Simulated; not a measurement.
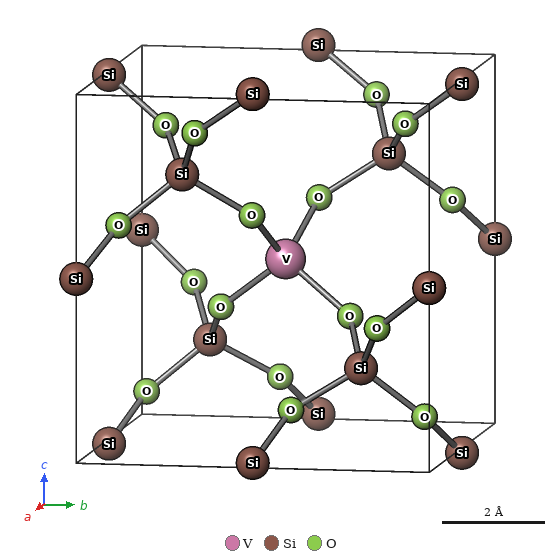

Drawn in the ball-and-stick manner and seen slightly off an axis. Lines trace the edges of the supercell. The host is SiO$_{2}$, in a cell of 24 sites, and the cell is neutral.

Question: What kind of defect was put in?

Answer: Vanadium on a silicon site (a substitutional impurity). It is bonded to four O in a tetrahedral arrangement at about 1.8 Å.

Computational set-up: unnamed code, DFT PBE, scalar-relativistic, plane waves, PAW, plane-wave cutoff 420 eV, a 2×2×2 sampling of the Brillouin zone, Gaussian smearing of 0.02 eV, collinear spins.

Question: Is there a net moment in the defective cell?

Answer: Yes, a net moment of 1.0 μB per cell in this solution.

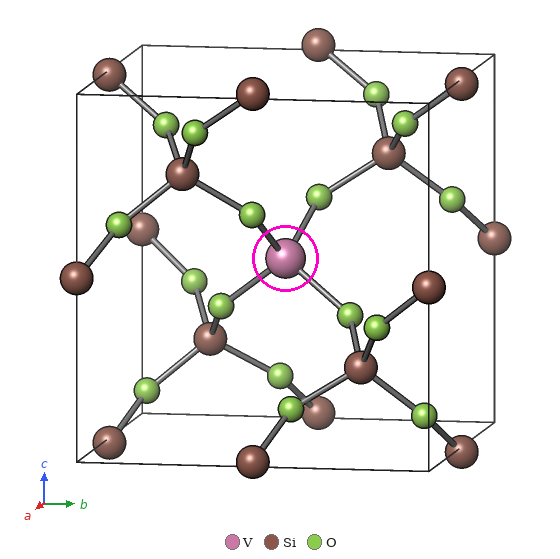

The same cell with a ring at the defect's site.

The atoms were relaxed in the host's cell with the program, DFT PBE, scalar-relativistic, plane waves, PAW.

Timing: the PBE relaxation behind this (24 atoms in its input) took 17 s on 8 threads of Arm Neoverse V2, with a peak memory of 0.73 GiB. The machine was shared, so the time is rough. The program was a development build.
